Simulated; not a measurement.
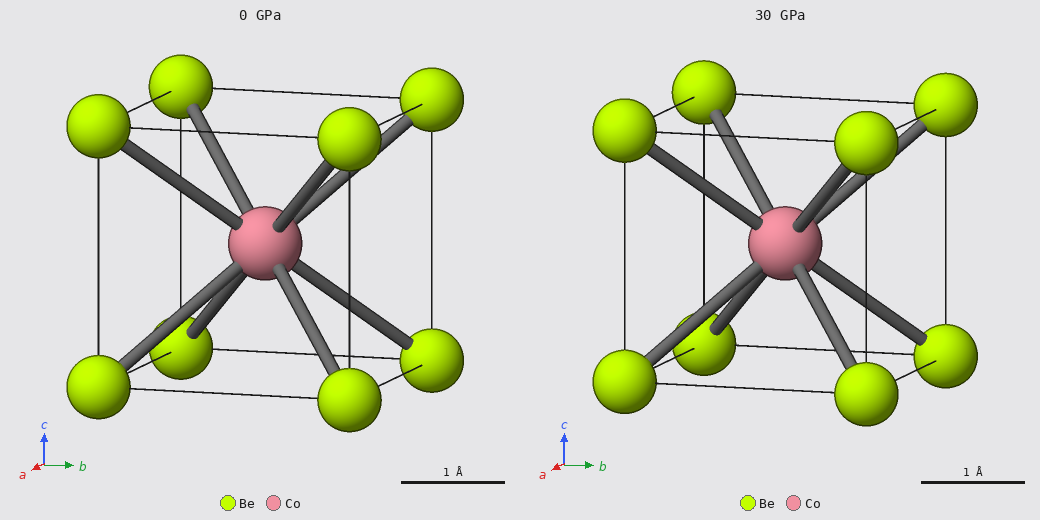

BeCo, caesium chloride (CsCl, B2) type, space group Pm-3m (No. 221), relaxed (cell and atoms) under a series of hydrostatic pressures; the conventional cell is drawn at the lowest and the highest, to one scale (sticks follow a distance rule). The start was a structure as deposited in the Crystallography Open Database.

Alike in all runs: unnamed code; functional PBEsol; potentials built-in PAW; cutoff 420 eV; k mesh 10 × 10 × 10 on the run's cell of 2 atoms; occupations fermi-dirac, width 0.05 eV; collinear spin, ferromagnetic start; no spin-orbit coupling.

| pressure (GPa) | volume (Å³/atom) | a (Å) | moment (μB/atom) |
| --- | --- | --- | --- |
| 0.0 | 8.452 | 2.566 | 0.20 |
| 2.0 | 8.372 | 2.558 | 0.19 |
| 5.0 | ? | ? | ? |
| 10.0 | 8.093 | 2.530 | 0.17 |
| 20.0 | 7.800 | 2.499 | 0.14 |
| 30.0 | 7.553 | 2.472 | 0.11 |

Q: What equation of state do the given rows imply, and what volume does it predict for the missing row?

A: The fit gives V0 = 8.45 Å³/atom, B0 = 212 GPa and B0′ = 4.2, which puts the volume at 5.0 GPa at 8.26 Å³/atom. The run gave volume 8.262 Å³/atom; a 2.547 Å; moment 0.18 μB/atom.

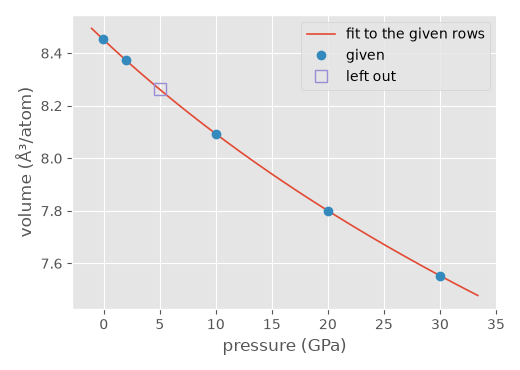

Volume against pressure, with the fit. The structure was kept in its own symmetry, so a change to another phase within this range wouldn't be seen.

Caveat: the plane-wave basis is chosen anew once the cell has moved, so the energies of steps on either side of that aren't comparable.

Time and hardware: 6 timed runs behind this (PBEsol cell relaxation; inputs of 2 atoms) needed 5.4 to 8.6 s of wall time each (median 7.6 s), on 2 threads of Intel Xeon 6975P-C (Granite Rapids). Launch command: `dft run input.yaml --threads 2 --pin off --max-ram 5632MiB --backend cpu --events-out ev --progress --plain --runs-dir out`. The hosts were shared with other jobs. The program was a development build.
